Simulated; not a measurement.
MgCl₂ (space group P-3m1, No. 164): the geometry relaxed with DFT PBE, scalar-relativistic, plane waves, PAW.

```yaml
crystal:
  lattice:
    - [3.67485, 0.00000, 0.00000]
    - [-1.83743, 3.18252, 0.00000]
    - [0.00000, 0.00000, 6.79984]
  atoms:
    - { symbol: Mg, position: [0.00000, 0.00000, 0.00000] }
    - { symbol: Cl, position: [0.33333, 0.66667, 0.20186] }
    - { symbol: Cl, position: [0.66667, 0.33333, 0.79814] }
```

Describe how the polyhedra about Mg are linked (bonds: Cl–Mg below 2.8 Å).

Mg: MgCl6 octahedron, sharing edges with six neighbours.

They form layers of edge-sharing octahedra parallel to (001).

Centre to centre across a shared edge: 3.67 Å.

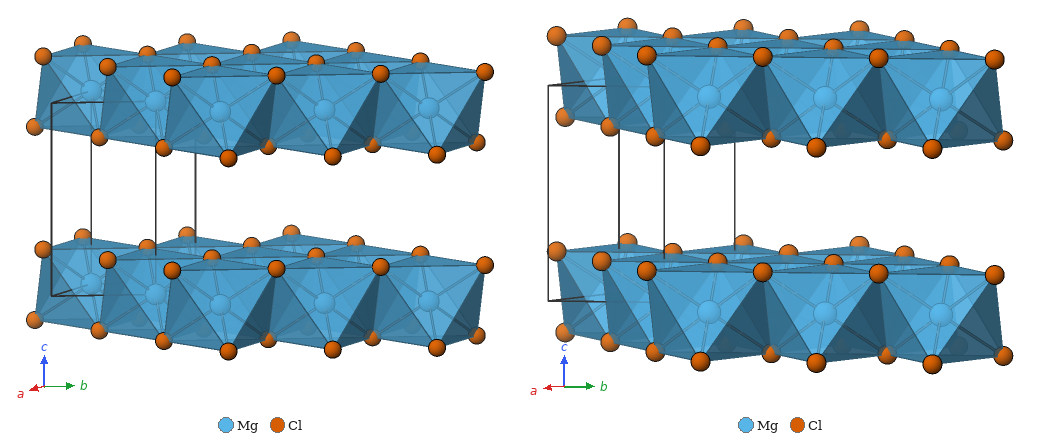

Polyhedra are drawn about Mg (bonds: Cl–Mg below 2.8 Å); other atoms are plain spheres. Two views of the same piece.

A run of the PBE cell relaxation behind this (3 atoms in its input) needed 5.9 s of wall time on one thread (processor not recorded). The program was a development build.
